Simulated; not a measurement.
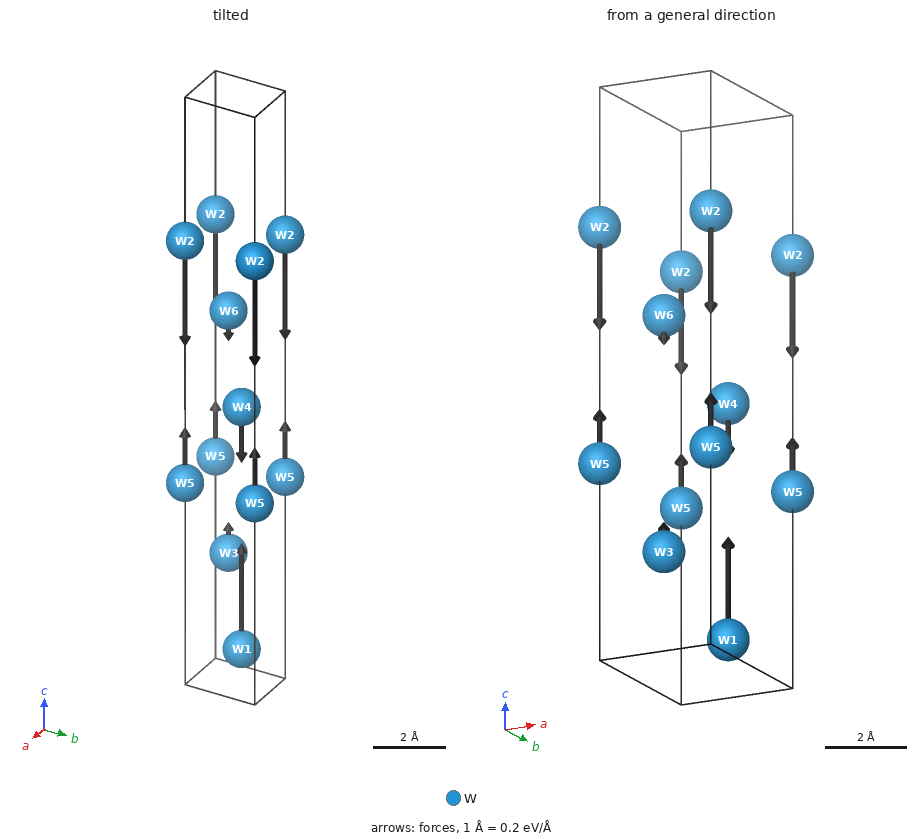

Structure drawing (spheres-only), viewed slightly off an axis and from a general direction. Lines trace the edges of the simulation cell. The arrows are the computed forces on the atoms.

System: W. Setup: unnamed code, DFT LDA, scalar-relativistic, plane waves, PAW; an energy cutoff of 420 eV, k-points on a 19×19×4 grid, Gaussian smearing of 0.15 eV, no spin polarisation.

**Judging by the arrows, is the geometry relaxed?**

No. The atoms still feel forces of up to about 0.52 eV/Å, far above a usual threshold of 0.01 to 0.03 eV/Å.

**Name the atom under the greatest force.**

W1 and W2, about 0.52 eV/Å.

It goes back to a structure as deposited in the Crystallography Open Database. The crystal was then opened or pressed together across a cut. It was run through an electronic-structure code as a DFT input.

Run time: the LDA single point behind this (6 atoms in its input) took 58 s on 2 threads of Intel Xeon at 2.5 GHz (Skylake/Cascade Lake), with a peak memory of 0.83 GiB. The host was shared with other jobs. The program was a development build.
